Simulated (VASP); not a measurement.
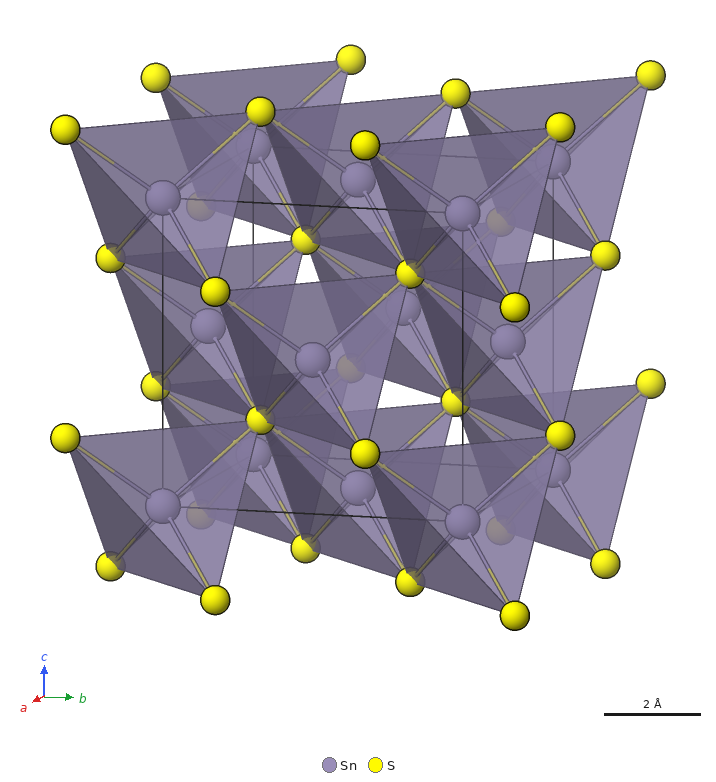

**Figure 1.** The structure as given in the input (polyhedral view of the cell 4 times as large as that of the calculation, set on its symmetry axes, seen slightly off an axis; polyhedra are completed across the faces of the cell).

## Run report: SnS, dielectric calculation

- system: SnS (2 atoms in the cell)
- method: Kohn-Sham DFT of a periodic cell, PBE, VASP PAW PBE potentials, recommended, no spin polarisation (VASP 6.6.1)

The structure derives from a Materials Project entry. It belongs to a series of runs on one base structure; here: grid = ENCUT=400 k=12x12x12 EDIFF=1e-08 PREC=Accurate LREAL=False SIGMA=0.01.

INCAR:
```
ALGO     = Normal         # electronic algorithm
EDIFF    = 1E-8           # SCF threshold, eV
ENCUT    = 400            # plane-wave cutoff, eV
GGA      = PE             # functional
ISIF     = 2              # what is computed and relaxed
ISMEAR   = 0              # smearing method
LASPH    = T              # aspherical terms in the spheres
LCHARG   = F              # write CHGCAR
LEPSILON = T              # dielectric tensor by DFPT
LREAL    = F              # projectors in reciprocal space
LWAVE    = F              # write WAVECAR
NELM     = 100            # most SCF steps
PREC     = Accurate       # precision mode
SIGMA    = 0.01           # smearing width, eV
```

KPOINTS:
```
k-points
0
Gamma
  12 12 12
```

POSCAR:
```
SnS
1.0
    0.0000000000      3.2651420000      3.2651420000
    3.2651420000      0.0000000000      3.2651420000
    3.2651420000      3.2651420000      0.0000000000
Sn S
1 1
Direct
    0.0000000000      0.0000000000      0.0000000000
    0.2500000000      0.2500000000      0.2500000000
```

Machine: 1 thread of AMD EPYC (Zen 4), 64 GiB of memory available, shared host.

Run as:
```bash
cat potpaw_PBE.64/Sn_d/POTCAR potpaw_PBE.64/S/POTCAR > POTCAR
mpirun -np 1 vasp_std > vasp.out
```

OSZICAR:
```
N       E                     dE             d eps       ncg     rms          rms(c)
DAV:   1     0.120687645587E+03    0.12069E+03   -0.87186E+03  2028   0.134E+03
DAV:   2     0.358278239764E+01   -0.11710E+03   -0.11471E+03  2226   0.327E+02
DAV:   3    -0.856579951511E+01   -0.12149E+02   -0.11969E+02  2514   0.104E+02
DAV:   4    -0.888394441509E+01   -0.31814E+00   -0.31799E+00  2324   0.196E+01
DAV:   5    -0.889552600562E+01   -0.11582E-01   -0.11581E-01  2948   0.343E+00    0.582E+00
DAV:   6    -0.830347261944E+01    0.59205E+00   -0.19982E+00  2846   0.780E+00    0.422E+00
DAV:   7    -0.830536176670E+01   -0.18891E-02   -0.14647E-01  2136   0.196E+00    0.214E+00
DAV:   8    -0.830735948719E+01   -0.19977E-02   -0.15576E-02  2244   0.143E+00    0.161E-01
DAV:   9    -0.830788777676E+01   -0.52829E-03   -0.37064E-03  2508   0.454E-01    0.132E-01
DAV:  10    -0.830856849367E+01   -0.68072E-03   -0.84349E-04  2178   0.211E-01    0.404E-02
[... 124 further cycles ...]
RMM:   5    -0.177658587709E+01   -0.28352E-01   -0.26538E-02 13815   0.803E-01    0.705E-02
RMM:   6    -0.178492327876E+01   -0.83374E-02   -0.31137E-03 15560   0.350E-01    0.287E-02
RMM:   7    -0.178582842065E+01   -0.90514E-03   -0.37852E-04 15339   0.103E-01    0.114E-02
RMM:   8    -0.178725783732E+01   -0.14294E-02   -0.88356E-05 14439   0.359E-02    0.436E-03
RMM:   9    -0.178704093186E+01    0.21691E-03   -0.30550E-05 15407   0.120E-02    0.122E-03
RMM:  10    -0.178707271475E+01   -0.31783E-04   -0.18773E-05 15078   0.411E-03    0.431E-04
RMM:  11    -0.178705167250E+01    0.21042E-04   -0.11334E-05 16101   0.159E-03    0.218E-04
RMM:  12    -0.178705414013E+01   -0.24676E-05   -0.84531E-07 16097   0.568E-04    0.503E-05
RMM:  13    -0.178705315676E+01    0.98337E-06    0.22253E-06 14357   0.199E-04    0.311E-05
RMM:  14    -0.178705274868E+01    0.40808E-06    0.34834E-06  9084   0.920E-05    0.888E-06
```

Parts of OUTCAR:
```
EDIFF = 1E-8
   ENCUT = 400
   GGA = PE
   ISIF = 2
   ISMEAR = 0
   LASPH = T
   LEPSILON = T
   LREAL = F
   NELM = 100
   PREC = Accurate

 Found     72 irreducible k-points:

 Following reciprocal coordinates:
            Coordinates               Weight
  0.000000  0.000000  0.000000      1.000000
  0.083333  0.000000  0.000000      8.000000
  0.166667  0.000000  0.000000      8.000000
  0.250000  0.000000  0.000000      8.000000
  0.333333  0.000000  0.000000      8.000000
  0.416667  0.000000  0.000000      8.000000
   k-points           NKPTS =     72   k-points in BZ     NKDIM =     72   number of bands    NBANDS=     14
   number of dos      NEDOS =    301   number of ions     NIONS =      2
   total plane-waves  NPLWV =  27000
   dimension x,y,z NGX =    30 NGY =   30 NGZ =   30
   dimension x,y,z NGXF=    60 NGYF=   60 NGZF=   60
   ions per type =               1   1
   NGX,Y,Z   is equivalent  to a cutoff of  10.80, 10.80, 10.80 a.u.
   NGXF,Y,Z  is equivalent  to a cutoff of  21.60, 21.60, 21.60 a.u.
 SYSTEM =  unknown system
   PREC   = accura    normal or accurate (medium, high low for compatibility)
   ISTART =      0    job   : 0-new  1-cont  2-samecut
   ICHARG =      2    charge: 1-file 2-atom 10-const
   ISPIN  =      1    spin polarized calculation?
   LNONCOLLINEAR =      F non collinear calculations
   LSORBIT =      F    spin-orbit coupling
   LASPH  =      T    aspherical Exc in radial PAW
   ENCUT  =  400.0 eV  29.40 Ry    5.42 a.u.   7.53  7.53  7.53*2*pi/ulx,y,z
   NELM   =    100;   NELMIN=  2; NELMDL= -5     # of ELM steps
   EDIFF  = 0.1E-07   stopping-criterion for ELM
   LREAL  =      F    real-space projection
   EDIFFG = 0.1E-06   stopping-criterion for IOM
   NSW    =      0    number of steps for IOM
   IBRION =     -1    ionic relax: 0-MD 1-quasi-New 2-CG
   NFREE  =      0    steps in history (QN), initial steepest desc. (CG)
   ISIF   =      2    stress and relaxation
   ISYM   =      2    0-nonsym 1-usesym 2-fastsym
   POTIM  = 0.5000    time-step for ionic-motion
   TEBEG  =    0.0;   TEEND  =   0.0 temperature during run
   PSTRESS=    0.0 pullay stress
   NELECT =      20.0000    total number of electrons
   NUPDOWN=      -1.0000    fix difference up-down
   EMIN   =  10.00;   EMAX   =-10.00  energy-range for DOS
   EFERMI =   0.00;   METHOD = LEGACY
   ISMEAR =     0;   SIGMA  =   0.01  broadening in eV -4-tet -1-fermi 0-gaus
   EFERMI_NEDOS =   21; number of points for ismear=-14 and -15
   IALGO  =     38    algorithm
   IMIX   =      4    mixing-type and parameters
     AMIX     =   0.40;   BMIX     =  1.00
     AMIX_MAG =   1.60;   BMIX_MAG =  1.00
  volume/ion in A,a.u.               =      34.81       234.91
  Fermi-wavevector in a.u.,A,eV,Ry     =   1.080205  2.041291 15.875854  1.166842
  Thomas-Fermi vector in A             =   2.216190
   LORBIT       =      0    0 simple, 1 ext, 2 COOP (PROOUT), +10 PAW based schemes
   GGA     = PE    functional components
   LHFCALC =     F    Hartree Fock is set to
   AEXX    =    0.0000 exact exchange contribution
   IVDW    =     0    specifies the selected vdW correction
   LEPSILON=     T    determine dielectric tensor
   LRPA    =     F    only Hartree local field effects (RPA)
 non-spin polarized calculation
 Gauss-broadening in eV      SIGMA  =   0.01
  energy-cutoff  :      400.00
  volume of cell :       69.62
 maximum number of plane-waves:      1284
   NGX = 15   NGY = 15   NGZ = 15

--------------------------------------- Ionic step        1  -------------------------------------------

 number of electron      20.0000016 magnetization

 E-fermi :   3.4693     XC(G=0):  -7.9309     alpha+bet : -8.1311

 val. band max:        3.4017001733   @ k =  -0.2500   0.5000   0.2500
 cond. band min:       3.5801861312   @ k =   0.5000   0.5000   0.0000
 fundamental gap:      0.1784859579
 Fermi energy:         3.4692539119

 k-point     1 :       0.0000    0.0000    0.0000
  band No.  band energies     occupation
      1     -18.2709      2.00000
      2     -18.2709      2.00000
      3     -18.2709      2.00000
      4     -18.2587      2.00000
      5     -18.2587      2.00000
      6      -9.5782      2.00000
      7      -1.5961      2.00000
      8       1.0183      2.00000
      9       1.0183      2.00000
     10       1.0183      2.00000
     11       5.2080      0.00000
     12       5.2080      0.00000
     13       5.2080      0.00000
     14       8.8442      0.00000

 k-point     2 :       0.0833    0.0000    0.0000
  band No.  band energies     occupation
      1     -18.2712      2.00000
      2     -18.2706      2.00000
      3     -18.2706      2.00000
      4     -18.2587      2.00000
      5     -18.2587      2.00000
      6      -9.5472      2.00000
      7      -1.7846      2.00000
      8       0.9802      2.00000
      9       0.9802      2.00000
     10       1.1292      2.00000
     11       5.1623      0.00000
     12       5.2769      0.00000
     13       5.2769      0.00000
     14       9.1386      0.00000

 k-point     3 :       0.1667    0.0000    0.0000
  band No.  band energies     occupation
      1     -18.2718      2.00000
      2     -18.2699      2.00000
      3     -18.2699      2.00000
      4     -18.2585      2.00000
      5     -18.2585      2.00000
      6      -9.4595      2.00000
      7      -2.2299      2.00000
      8       0.8819      2.00000
      9       0.8819      2.00000
     10       1.3261      2.00000
     11       5.1717      0.00000
     12       5.4506      0.00000
     13       5.4506      0.00000
     14       9.7854      0.00000

 k-point     4 :       0.2500    0.0000    0.0000
  band No.  band energies     occupation
      1     -18.2727      2.00000
      2     -18.2690      2.00000
      3     -18.2690      2.00000
      4     -18.2583      2.00000
      5     -18.2583      2.00000
      6      -9.3314      2.00000
      7      -2.7481      2.00000
      8       0.7593      2.00000
      9       0.7593      2.00000
     10       1.4314      2.00000
     11       5.4214      0.00000
     12       5.6498      0.00000
     13       5.6498      0.00000
     14      10.1923      0.00000

 k-point     5 :       0.3333    0.0000    0.0000
  band No.  band energies     occupation
      1     -18.2736      2.00000
      2     -18.2683      2.00000
      3     -18.2683      2.00000
      4     -18.2578      2.00000
      5     -18.2578      2.00000
      6      -9.1918      2.00000
      7      -3.2134      2.00000
      8       0.6474      2.00000
      9       0.6474      2.00000
     10       1.4260      2.00000
     11       5.8005      0.00000
     12       5.8005      0.00000
     13       5.8886      0.00000
     14      10.1964      0.00000

 k-point     6 :       0.4167    0.0000    0.0000
  band No.  band energies     occupation
      1     -18.2742      2.00000
      2     -18.2678      2.00000
      3     -18.2678      2.00000
      4     -18.2573      2.00000
      5     -18.2573      2.00000
      6      -9.0807      2.00000
      7      -3.5361      2.00000
      8       0.5713      2.00000
      9       0.5713      2.00000
     10       1.3829      2.00000
     11       5.8784      0.00000
     12       5.8784      0.00000
     13       6.3698      0.00000
     14      10.2056      0.00000

 [... further k-points ...]

  FORCE on cell =-STRESS in cart. coord.  units (eV):
  Direction    XX          YY          ZZ          XY          YZ          ZX
  --------------------------------------------------------------------------------------
  -------------------------------------------------------------------------------------
  Total       -0.0417282     -0.0417282     -0.0417282      0.0000000      0.0000000      0.0000000
  in kB       -0.9602936     -0.9602936     -0.9602936      0.0000000      0.0000000      0.0000000
  external PRESSURE =      -0.9602936 kB  Pullay stress =       0.0000000 kB

 VOLUME and BASIS-vectors are now :
 -----------------------------------------------------------------------------
  energy-cutoff  :      400.00
  volume of cell :       69.62
      direct lattice vectors                 reciprocal lattice vectors
     0.000000000  3.265142000  3.265142000    -0.153132697  0.153132697  0.153132697
     3.265142000  0.000000000  3.265142000     0.153132697 -0.153132697  0.153132697
     3.265142000  3.265142000  0.000000000     0.153132697  0.153132697 -0.153132697

 POSITION                                       TOTAL-FORCE (eV/Angst)
 -----------------------------------------------------------------------------------
      0.00000      0.00000      0.00000         0.000000      0.000000      0.000000
      1.63257      1.63257      1.63257        -0.000000     -0.000000     -0.000000
 -----------------------------------------------------------------------------------
    total drift:                               -0.000000     -0.000000      0.000000

  FREE ENERGIE OF THE ION-ELECTRON SYSTEM (eV)
  ---------------------------------------------------
  free  energy   TOTEN  =        -8.3087009726 eV

  energy  without entropy=       -8.3087009726  energy(sigma->0) =       -8.30870097

 HEAD OF MICROSCOPIC STATIC DIELECTRIC TENSOR (INDEPENDENT PARTICLE, excluding Hartree and local field effects)
 ------------------------------------------------------
          10.760293    -0.000000    -0.000000
           0.000000    10.760293     0.000000
          -0.000000     0.000000    10.760293
 ------------------------------------------------------

 Free energy of the ion-electron system (eV)
  ---------------------------------------------------
  ---------------------------------------------------
  free energy    TOTEN  =        -1.78696794 eV

  energy without entropy =       -1.78696794

------------------------ aborting loop because EDIFF is reached ----------------------------------------

--------------------------------------- Ionic step        2  -------------------------------------------

------------------------ aborting loop because EDIFF is reached ----------------------------------------

--------------------------------------- Ionic step        3  -------------------------------------------

 Free energy of the ion-electron system (eV)
  ---------------------------------------------------
  ---------------------------------------------------
  free energy    TOTEN  =        -1.78705275 eV

  energy without entropy =       -1.78705275

------------------------ aborting loop because EDIFF is reached ----------------------------------------

 PIEZOELECTRIC TENSOR FIELD DIRECTION 3  (e Angst)
 -----------------------------------------------------------------------------
     0.00691 -4.88319  0.00000           ( -0.00000 -0.04560  0.00000)
    -4.88319  0.00691  0.00000           ( -0.04560 -0.00000  0.00000)
     0.00000  0.00000 -0.01031           (  0.00000  0.00000 -0.00000)

 PIEZOELECTRIC TENSOR FIELD DIRECTION 3  (C/m^2)
 -----------------------------------------------------------------------------
     0.00159 -1.12377  0.00000
    -1.12377  0.00159  0.00000
     0.00000  0.00000 -0.00237

 MACROSCOPIC STATIC DIELECTRIC TENSOR (including local field effects in DFT)
 ------------------------------------------------------
           9.625447     0.000000     0.000000
           0.000000     9.625447     0.000000
           0.000000    -0.000000     9.625447
 ------------------------------------------------------

 PIEZOELECTRIC TENSOR (including local field effects)  for field in x, y, z        (e  Angst)
          XX          YY          ZZ          XY          YZ          ZX
  --------------------------------------------------------------------------------
  x    -0.00000     0.00000     0.00000     0.00000    -4.87946     0.00000
  y    -0.00000    -0.00000     0.00000     0.00000    -0.00000    -4.87946
  z    -0.00000    -0.00000     0.00000    -4.87946     0.00000     0.00000

 PIEZOELECTRIC TENSOR (including local field effects)  for field in x, y, z        (C/m^2)
          XX          YY          ZZ          XY          YZ          ZX
  --------------------------------------------------------------------------------
  x    -0.00000     0.00000     0.00000     0.00000    -1.12291     0.00000
  y    -0.00000    -0.00000     0.00000     0.00000    -0.00000    -1.12291
  z    -0.00000    -0.00000     0.00000    -1.12291     0.00000     0.00000

 BORN EFFECTIVE CHARGES (including local field effects) (in |e|, cummulative output)
 ---------------------------------------------------------------------------------
 ion    1
    1     2.47936    -0.00000    -0.00000
    2     0.00000     2.47936     0.00000
    3     0.00000     0.00000     2.47936
 ion    2
    1    -2.47936     0.00000     0.00000
    2    -0.00000    -2.47936     0.00000
    3    -0.00000    -0.00000    -2.47936
```

CONTCAR:
```
SnS
   1.00000000000000
     0.0000000000000000    3.2651420000000000    3.2651420000000000
     3.2651420000000000    0.0000000000000000    3.2651420000000000
     3.2651420000000000    3.2651420000000000    0.0000000000000000
  Sn              S
     1     1
Direct
     0.0000000000000000    0.0000000000000000    0.0000000000000000
     0.2500000000000000    0.2500000000000000    0.2500000000000000

  0.00000000E+00  0.00000000E+00  0.00000000E+00
  0.00000000E+00  0.00000000E+00  0.00000000E+00
```

Results in brief:

| quantity | value |
| --- | --- |
| outcome | converged |
| space group (tolerance 0.01 Å) | F-43m (216) |
| electrons treated | 20 |
| Fermi energy of the self-consistent step | 3.469 eV |
| gap on the k-point mesh | 0.18 eV |
| ε∞ (xx, yy, zz) | 9.63, 9.63, 9.63 |
| wall time | 11 min |
| peak memory | 0.48 GiB |

Remarks:

Settings chosen away from the usual ones: grid = ENCUT=400 k=12x12x12 EDIFF=1e-08 PREC=Accurate LREAL=False SIGMA=0.01. The settings depart from the standard set-up of this series, which can bear on the numbers.
